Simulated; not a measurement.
**Ag3Au: a changed input and its effect**

System: Ag3Au (4 atoms in the cell).
Method of run 1: DFT PBE, scalar-relativistic, plane waves, PAW, no spin polarisation.

The structure derives from a Materials Project entry. Text and figures count atoms from 1; the logs count them from 0 in places.

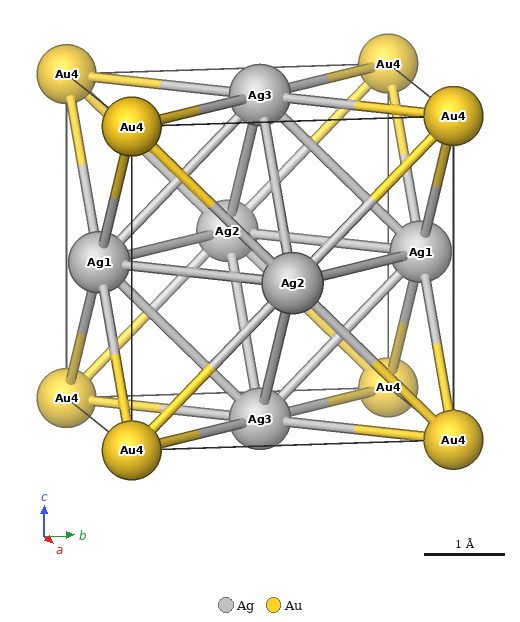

**Figure 1.** The input geometry (ball-and-stick view of the cell of the calculation, seen slightly off an axis; atoms are numbered from 1 in the order of the input).

## Input, run 1
```yaml
crystal:
  lattice:
    - [4.1110932, 0.0, 0.0]
    - [0.0, 4.1110932, 0.0]
    - [0.0, 0.0, 4.1110932]
  atoms:
    - { symbol: Ag, position: [0.5, 0.0, 0.5] }
    - { symbol: Ag, position: [0.0, 0.5, 0.5] }
    - { symbol: Ag, position: [0.5, 0.5, 0.0] }
    - { symbol: Au, position: [0.0, 0.0, 0.0] }
basis:
  ecutwfc: 420
kpoints:
  mp_grid: { grid: [10, 10, 10] }
hamiltonian:
  xc: pbe
scf:
  occupations: { method: gaussian, width: 0.1 }
output:
  forces: true
  stress: true
  eigenvalues: true
relax:
  adjacent_minimum: "off"
  f_tol: 0.005
  max_steps: 80
  cell: { stress_tol: 0.05 }
```

Launched with:
```bash
dft run input.yaml --threads 2 --pin off --max-ram 6144MiB --backend cpu --events-out ev --progress --plain --runs-dir out
```

Hardware: 2 threads of AMD EPYC (Zen 3), 64 GiB of memory available, shared host.

## Output, shortened to warnings, some set-up lines, iterations and results (run 1)
```
Basis set: ecut = 420 eV, 1357 PW (Γ), exchange–correlation on 60×60×60 points (8 copies of the dense FFT grid, shifted against one another)
Symmetry: 48 space group operations
k-points: 56 of 1000
Initial density: superposition of atomic densities (neutral atoms: chi_scale 0, normalization atom), corrected by the library's trained network
[...]
SCF iter   1: F=—  HF=-35921.147768 eV  |F-HF|=—  |Δ(HF+E_count)|=         —  Δρ=1.76e-3  dr2=2.13e-3  ethr=1.77e-3  ⟨swp⟩=5.6  Hψ=8266  notcnv=0  defer=49
SCF iter   2: F=—  HF=-35921.149272 eV  |F-HF|=—  |Δ(HF+E_count)|=   1.50e-3  Δρ=7.53e-4  dr2=2.47e-4  ethr=2.80e-6  ⟨swp⟩=2.0  Hψ=4249  notcnv=0  defer=62
SCF iter   3: F=—  HF=-35921.149414 eV  |F-HF|=—  |Δ(HF+E_count)|=   1.42e-4  Δρ=2.47e-4  dr2=1.22e-5  ethr=3.25e-7  ⟨swp⟩=2.0  Hψ=3551  notcnv=0  defer=62
SCF iter   4: F=—  HF=-35921.149473 eV  |F-HF|=—  |Δ(HF+E_count)|=   5.87e-5  Δρ=4.33e-5  dr2=7.69e-7  ethr=1.61e-8  ⟨swp⟩=2.0  Hψ=4564  notcnv=0  defer=62
SCF iter   5: F=-35921.149473 eV  HF=-35921.149473 eV  |F-HF|=4.06e-8  |Δ(HF+E_count)|=   1.54e-7  Δρ=1.23e-5  dr2=6.46e-8  ethr=1.01e-9  ⟨swp⟩=2.0  Hψ=3995  notcnv=0  …
[... 33 lines ...]
SCF iter   5: F=—  HF=-35921.165532 eV  |F-HF|=—  |Δ(HF+E_count)|=   1.43e-9  Δρ=7.34e-7  dr2=7.08e-10  ethr=5.58e-12  ⟨swp⟩=1.5  Hψ=2638  notcnv=0
SCF iter   6: F=—  HF=-35921.165532 eV  |F-HF|=—  |Δ(HF+E_count)|=  2.11e-10  Δρ=2.80e-7  dr2=5.09e-11  ethr=1.00e-12  ⟨swp⟩=2.1  Hψ=3667  notcnv=0
SCF iter   7: F=-35921.165532 eV  HF=-35921.165532 eV  |F-HF|=0.00e0  |Δ(HF+E_count)|=  2.91e-11  Δρ=4.21e-8  dr2=1.13e-12  ethr=1.00e-12  ⟨swp⟩=4.4  Hψ=8151  notcnv=0
SCF 5 converged in 7 iterations: F = -35921.165532 eV  dr2 = 1.13e-12
relax step   5: F+E_penalty+E_count = -35921.16553158 eV  Δ(F+E_penalty+E_count) = -6.893e-4 eV  max|allowed force component| = 1.321e-29 eV/Å  Δτ_max = 0.0000 Å  P = -0.022 …
basis re-selected at this cell: Δ(F+E_penalty+E_count) = -6.893e-4 eV, ΔP = -0.009 GPa vs the last step (what re-selecting the basis moved, of the pressure what is left beyond the Pulay correction that the steps carried, after the strain that the cell walked since its last selection, with what the …
SCF converged after 7 iterations
Free energy (F): -35921.165532 eV
Harris-Foulkes:  -35921.165532 eV  (|F-HF|=0.00e0)
Internal energy: -35921.158816 eV  (E = F + TS)
E sigma→0 (E₀):  -35921.162174 eV
Entropy (-TS):   -0.006716 eV (-1.679 meV/atom)
Fermi energy:    17.097438 eV
--- Per-component energies (eV) ---
  E_band       = -978.008903
  E_kinetic    = 2185.186975
  E_local      = -8562.687850  (includes V_loc(G=0)·N_el)
  E_nonlocal   = 314.321170
  E_hartree    = 3830.260441
  E_xc         = -781.987856
  E_vxc        = -979.055014  (∫ρ·V_xc dr)
  E_paw        = -21412.830925  (= ΣΔE_a)
  E_vpaw       = -1596.297528  (= ΣTr[D̂ρ^β])
  E_aug_tail   = 0.002469  (compensation charges beyond the density's cutoff)
  E_ewald      = -11493.423239
  E_smearing   = -0.006716  (= −TS)
  E_closure    = -0.000000  (closes the sum)
  Σ components = -35921.165532   (vs F -35921.165532, Δ=0.00e0)
--- Forces (eV/Å), atoms counted from 1 ---
  atom   1  Ag     0.00000000     0.00000000     0.00000000
  atom   2  Ag     0.00000000     0.00000000     0.00000000
  atom   3  Ag     0.00000000     0.00000000     0.00000000
  atom   4  Au    -0.00000000     0.00000000    -0.00000000
  max |Σ_I F_I| component: 2.29e-29 eV/Å
--- Stress (GPa, compression-positive) ---
       -0.022403      -0.000000       0.000000
       -0.000000      -0.022403       0.000000
        0.000000       0.000000      -0.022403
  P = ⅓ Tr σ = -0.0224 GPa (-0.224 kbar)
--- Relaxed structure (4 steps of the walk, 3 accepted, 1 SCFs on fresh bases) ---
  F+E_penalty+E_count = -35921.16553158 eV   max|allowed force component| = 1.321e-29 eV/Å   (the final SCF, on the basis selected at the relaxed cell)
  cell:  # Å, volume = 71.3342 Å³
    - [4.147304023964625, 5.135813185032629e-34, 1.2839532962581572e-34]
    - [5.135813185032629e-34, 4.147304023964625, -1.925929944387236e-34]
    - [-2.5679065925163143e-34, 1.2839532962581572e-34, 4.147304023964625]
  atoms:
    - { symbol: Ag, position: [0.5, 1.991476985489695e-47, 0.5] }
[...]
```

The input of run 2 differs as follows (lines with − go, lines with + come):
```diff
-  mp_grid: { grid: [10, 10, 10] }
+  mp_grid: { grid: [15, 15, 15] }
-  xc: pbe
+  xc: r2scan
```

Predict how the results change.

The total energies belong to different methods, so their difference says nothing on which is more stable or more accurate. The volume per atom goes from 17.83 to 17.32 Å³. The functional changes from PBE to r2SCAN. The SCF takes 27 iterations over all geometry steps against 33. The irreducible k-points go from 56 to 120. On the same kind of shared host run 2 took about 2.6 times as long.

## Output, shortened to warnings, some set-up lines, iterations and results (run 2)
```
Warning: basis.ecutwfc = 420 eV is below the records' recommended 500 eV, and the density's cutoff is lower with it unless basis.ecutrho_ratio is high enough to keep the records' density cutoff: compare with a run at a higher cutoff
Basis set: ecut = 420 eV, 1357 PW (Γ), exchange–correlation on 120×120×120 points (64 copies of the dense FFT grid, shifted against one another)
Symmetry: 48 space group operations
k-points: 120 of 3375
Initial density: superposition of atomic densities (neutral atoms: chi_scale 0, normalization atom), corrected by the library's trained network
[...]
SCF iter   1: F=—  HF=-35975.581378 eV  |F-HF|=—  |Δ(HF+E_count)|=         —  Δρ=1.26e-2  dr2=1.25e-1  dr2_τ=9.53e-3  ethr=1.77e-3  ⟨swp⟩=5.7  Hψ=17734  notcnv=0  defer=119
SCF iter   2: F=—  HF=-35975.559195 eV  |F-HF|=—  |Δ(HF+E_count)|=   2.22e-2  Δρ=5.54e-3  dr2=2.11e-2  dr2_τ=2.82e-3  ethr=1.64e-4  ⟨swp⟩=2.4  Hψ=9367  notcnv=0  defer=160
SCF iter   3: F=—  HF=-35975.559753 eV  |F-HF|=—  |Δ(HF+E_count)|=   5.57e-4  Δρ=2.13e-3  dr2=2.93e-3  dr2_τ=1.20e-4  ethr=2.77e-5  ⟨swp⟩=2.2  Hψ=6482  notcnv=0  defer=160
SCF iter   4: F=—  HF=-35975.560223 eV  |F-HF|=—  |Δ(HF+E_count)|=   4.71e-4  Δρ=7.00e-4  dr2=2.85e-4  dr2_τ=2.31e-5  ethr=3.85e-6  ⟨swp⟩=2.0  Hψ=9734  notcnv=0  defer=160
SCF iter   5: F=—  HF=-35975.560260 eV  |F-HF|=—  |Δ(HF+E_count)|=   3.64e-5  Δρ=2.74e-4  dr2=5.96e-5  dr2_τ=2.84e-6  ethr=3.75e-7  ⟨swp⟩=2.2  Hψ=8255  notcnv=0  defer=160
[... 25 lines ...]
SCF iter   2: F=—  HF=-35975.560528 eV  |F-HF|=—  |Δ(HF+E_count)|=   1.86e-8  Δρ=8.31e-6  dr2=7.75e-9  dr2_τ=3.62e-9  ethr=4.28e-11  ⟨swp⟩=2.1  Hψ=8730  notcnv=0
SCF iter   3: F=—  HF=-35975.560528 eV  |F-HF|=—  |Δ(HF+E_count)|=   5.78e-9  Δρ=1.54e-6  dr2=2.99e-10  dr2_τ=2.64e-10  ethr=1.02e-11  ⟨swp⟩=2.5  Hψ=9215  notcnv=0
SCF iter   4: F=-35975.560528 eV  HF=-35975.560528 eV  |F-HF|=1.46e-11  |Δ(HF+E_count)|=  2.76e-10  Δρ=8.04e-8  dr2=2.71e-12  dr2_τ=8.19e-13  ethr=1.00e-12  ⟨swp⟩=5.8  …
SCF 4 converged in 4 iterations: F = -35975.560528 eV  dr2 = 2.71e-12
relax step   4: F+E_penalty+E_count = -35975.56052848 eV  Δ(F+E_penalty+E_count) = +2.415e-4 eV  max|allowed force component| = 6.968e-30 eV/Å  Δτ_max = 0.0000 Å  P = -0.003 …
basis re-selected at this cell: Δ(F+E_penalty+E_count) = +2.415e-4 eV, ΔP = +0.001 GPa vs the last step (what re-selecting the basis moved, of the pressure what is left beyond the Pulay correction that the steps carried, after the strain that the cell walked since its last selection, with what the …
SCF converged after 4 iterations
Free energy (F): -35975.560528 eV
Harris-Foulkes:  -35975.560528 eV  (|F-HF|=1.46e-11)
Internal energy: -35975.555162 eV  (E = F + TS)
E sigma→0 (E₀):  -35975.557845 eV
Entropy (-TS):   -0.005366 eV (-1.342 meV/atom)
Fermi energy:    17.801473 eV
--- Per-component energies (eV) ---
  E_band       = -1013.246737
  E_kinetic    = 2189.023628
  E_local      = -8402.074813  (includes V_loc(G=0)·N_el)
  E_nonlocal   = 320.341627
  E_hartree    = 3777.555013
  E_xc         = -753.416590
  E_vxc        = -1095.358844  (∫ρ·V_xc dr)
  E_paw        = -21498.844459  (= ΣΔE_a)
  E_vpaw       = -1657.979074  (= ΣTr[D̂ρ^β])
  E_aug_tail   = 0.002481  (compensation charges beyond the density's cutoff)
  E_vtau       = 77.688131  (kinetic-family band-sum trace: ∫τ·v_τ [+ j·A + Jᵃ·Aᵃ] dr)
  E_ewald      = -11606.437793
  E_core_change = -1.704256  (= ΣΔE_core)
  E_smearing   = -0.005366  (= −TS)
  E_closure    = -0.000000  (closes the sum)
  Σ components = -35975.560528   (vs F -35975.560528, Δ=0.00e0)
--- Forces (eV/Å), atoms counted from 1 ---
  atom   1  Ag    -0.00000000    -0.00000000    -0.00000000
  atom   2  Ag    -0.00000000     0.00000000     0.00000000
  atom   3  Ag     0.00000000     0.00000000     0.00000000
  atom   4  Au     0.00000000     0.00000000     0.00000000
  max |Σ_I F_I| component: 3.16e-30 eV/Å
--- Stress (GPa, compression-positive) ---
       -0.002558       0.000000      -0.000000
        0.000000      -0.002558      -0.000000
       -0.000000      -0.000000      -0.002558
  P = ⅓ Tr σ = -0.0026 GPa (-0.026 kbar)
--- Relaxed structure (3 steps of the walk, 2 accepted, 1 SCFs on fresh bases) ---
  F+E_penalty+E_count = -35975.56052848 eV   max|allowed force component| = 6.968e-30 eV/Å   (the final SCF, on the basis selected at the relaxed cell)
  cell:  # Å, volume = 69.2706 Å³
    - [4.106920771197918, -3.209883240645393e-35, 0.0]
    - [-3.209883240645393e-35, 4.106920771197918, 0.0]
    - [3.209883240645393e-35, 0.0, 4.106920771197918]
  atoms:
[...]
```

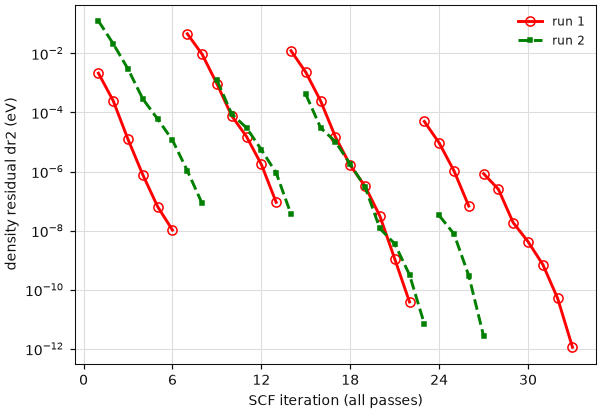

**Figure 2.** Convergence of the two runs: density residual dr2 against the SCF iteration. A break in a curve parts two SCF passes. Run 1 takes 33 iterations in all, and run 2 takes 27.

## The two runs side by side

| quantity | run 1 | run 2 |
| --- | --- | --- |
| outcome | converged | converged |
| free energy per atom (eV) | −8980.2914 | −8993.8901 |
| energy per atom, smearing taken to zero (eV) | −8980.2905 | −8993.8895 |
| gap on the mesh (eV) | 0.00 | 0.00 |
| pressure (GPa) | −0.02 | 0.00 |
| volume per atom (Å³) | 17.83 | 17.32 |
| largest force (eV/Å) | 0.000 | 0.000 |
| SCF iterations | 33 | 27 |
| irreducible k-points | 56 | 120 |
| wall time (shared host) | 26 s | 67 s |

For both runs: Spin–orbit coupling is left out, which matters for Au. For run 2: These settings are looser than, or depart from, a standard set-up, so the numbers are not reference values for this system. Warnings: the cutoff is below the recommended one.
